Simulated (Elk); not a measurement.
## GaAs: 7 runs along one coordinate

System: GaAs (2 atoms in the cell).
Method: Kohn-Sham DFT of a periodic cell, PBEsol, APW+lo converged, no spin polarisation (Elk 11.2.3 (patched build)).

The 7 runs differ only in the geometry, by an even scaling of the cell at fixed fractional positions. The structure derives from a Materials Project entry.

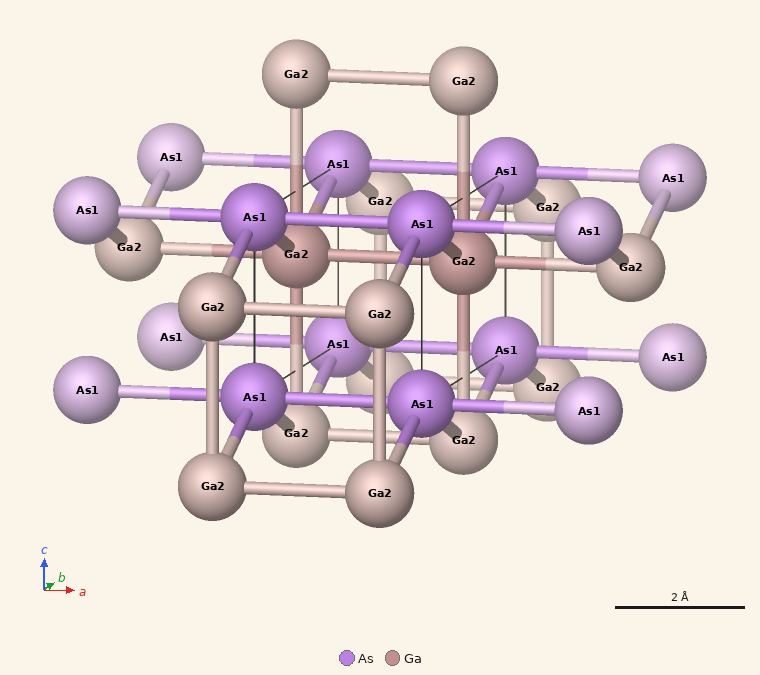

Figure 1. The structure of run 4 (ball-and-stick view of the cell of the calculation, seen slightly off an axis; neighbours outside the cell are drawn fainter; atoms are numbered from 1 in the order of the input). An atom can appear more than once, as a periodic image.

### Input of run 4
```python
from ase.io import read
from dftd3.ase import DFTD3
from dftd4.ase import DFTD4
from ase.calculators.elk import ELK, ElkProfile

atoms = read("GaAs.xyz", format="extxyz")
params = {
    'tasks': [[0]],
    'xctype': 22,
    'ngridk': [8, 4, 7],
    'rgkmax': 10.0,
    'gmaxvr': 20.0,
    'lmaxapw': 10,
    'lmaxo': 10,
    'nrmtscf': 1.5,
    'nxlo': 2,
    'lorbcnd': True,
    'nempty': 8,
    'epspot': 1e-06,
    'epsengy': 1e-05,
    'maxscl': 120,
    'stype': 3,
    'swidth': 0.001837466,
    'tforce': True,
}
atoms.calc = ELK(profile=ElkProfile(command="elk", sppath="./"), directory=".", **params)
print("forces (eV/A)")
print(atoms.get_forces().round(5))
print("energy (eV)", atoms.get_potential_energy())
for name, calc in [('D3', DFTD3(method='pbesol', damping='d3zero')), ('D3(BJ)', DFTD3(method='pbesol', damping='d3bj')), ('D4', DFTD4(method='pbesol'))]:
    copy = atoms.copy()
    copy.calc = calc
    print("dispersion", name, "energy (eV)", copy.get_potential_energy())
print("Fermi level (eV)", atoms.calc.get_fermi_level())
```

Command:
```bash
OMP_NUM_THREADS=2 python run.py
```

Lattice vectors (Å) and fractional positions of run 4:
```
   2.675063    0.000000    0.000000
   0.000000    5.269478    0.000000
   0.000000    0.000000    2.822100
As  0.000000  0.000000  0.000613
Ga  0.000000  0.500000  0.649387
```

Run 6 has the same physical settings and fractional positions; its lattice vectors (Å) are:
```
   2.710265    0.000000    0.000000
   0.000000    5.338821    0.000000
   0.000000    0.000000    2.859237
```

### Results, with one run withheld

| run | volume per atom (Å³) | free energy per atom, from the lowest run given (meV) |
| --- | --- | --- |
| 1 | 18.697 | 0.00 |
| 2 | 19.095 | 1.07 |
| 3 | 19.493 | 5.59 |
| 4 | 19.890 | 13.21 |
| 5 | 20.288 | 23.55 |
| 6 | 20.686 | ? |
| 7 | 21.084 | 51.25 |

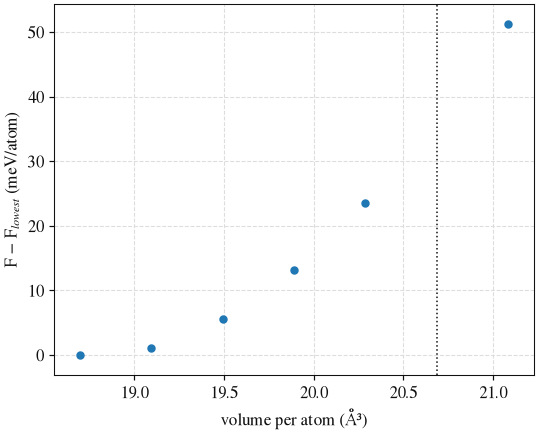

Figure 2. Free energy per atom of the runs given; the dotted line marks run 6.

What should run 6 give?

A cubic polynomial in V^(−2/3) (the Birch–Murnaghan form), fitted to the 6 runs given, misses them by at most 0.01 meV per atom. With x = V^(−2/3) − 0.13695 Å⁻², it reads F = 9.8197 − 4301.9 x + 4.6181e+05 x² + 1.1535e+06 x³ (meV per atom). At run 6 it gives 36.33 meV per atom, and the run itself gives 36.32. The fit has its minimum at 18.782 Å³ per atom, where V d²F/dV² gives 72.5 GPa. Cell shape and fractional positions are held, so this is the stiffness under even scaling; the relaxed bulk modulus wasn't computed.

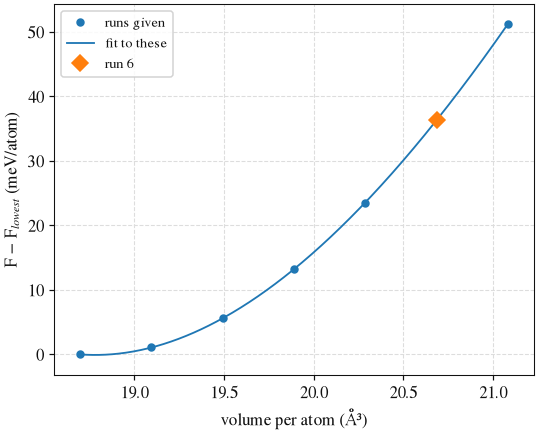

Figure 3. The fit and the withheld run.

### End of the output (run 6)
```
[...]
 interstitial                :    3.277080297
 muffin-tins (core leakage)
  species : 1 (As)
   atom 1                    :    31.23572995     (  0.1689231328E-03)
  species : 2 (Ga)
   atom 1                    :    29.48718975     (  0.8785254575E-03)
 total in muffin-tins        :    60.72291970
 total calculated charge     :    63.99895338
 total charge                :    64.00000000
 error                       :   0.1046620179E-02

┌──────────────────────────────┐
│ Self-consistent loop stopped │
└──────────────────────────────┘

Warning : core states of species 1 leak from the muffin-tin :   0.1689231328E-03

Warning : core states of species 2 leak from the muffin-tin :   0.8785254575E-03

Wrote STATE.OUT

Warning : forces can be off the total's slope at a low rgkmax or by a GGA

Forces :
 species :    1 (As)
  atom :    1
   Hellmann-Feynman          :     0.00000000    0.00000000    0.01874045
   IBS                       :     0.00000000    0.00000000   -0.01947232
   total force               :     0.00000000    0.00000000   -0.00073188
   total magnitude           :     0.00073188
 species :    2 (Ga)
  atom :    1
   Hellmann-Feynman          :     0.00000000    0.00000000   -0.04168763
   IBS                       :     0.00000000    0.00000000    0.04241951
   total force               :     0.00000000    0.00000000    0.00073188
   total magnitude           :     0.00073188
```

Warnings of the run: core states of species 1 leak from the muffin-tin; core states of species 2 leak from the muffin-tin; forces can be off the total's slope: 2 to 8 per cent in diamond at rgkmax 7 and under, 4e-4 Ha/bohr in iron by PBE: check them with a larger rgkmax.

Cost: 7 timed runs behind this (PBEsol equation of state; inputs of 2 atoms) took 5.9 to 6.8 min of wall time each (median 6.3 min), on 2 threads of Arm Neoverse V1. The hosts were shared, so the times are rough.
